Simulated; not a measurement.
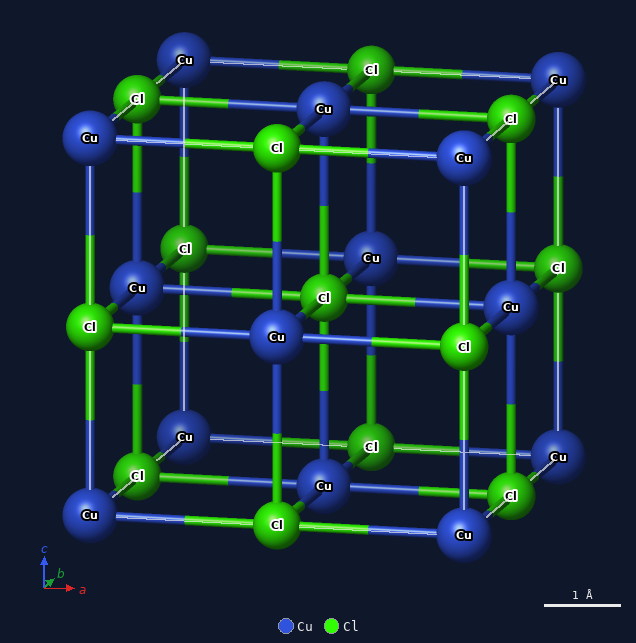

Crystal structure, ball-and-stick style, seen slightly off an axis. The box is the conventional unit cell; atoms on or close to its faces, edges and corners are drawn wherever they repeat.

The lattice constants are a = 5.137 Å, b = 5.137 Å, c = 5.137 Å, α = 90.00°, β = 90.00°, γ = 90.00°.

Which compound is drawn?

Answer. CuCl. The cell holds 4 Cu, 4 Cl, counting shared atoms by their share.

Give the crystal system and centring.

Answer. Face-centred cubic.

Give the space group.

Answer. Fm-3m (No. 225), with Cu on 4a and Cl on 4b.

Describe the environment of the Cl atoms.

Answer. Six Cu in an octahedral arrangement at about 2.6 Å.

What is the topology of the bonding, in broad terms?

Answer. The bonds build a three-dimensional framework.

The structure was taken from a structure listed in the Materials Project, with elements exchanged, so it need not be a known form of the compound. Atoms and cell were optimised with DFT PBE, scalar-relativistic, plane waves, PAW.

Time and hardware: the PBE cell relaxation behind this (2 atoms in its input) needed 18 s (wall time) on one thread (processor not recorded). The program was a development build.
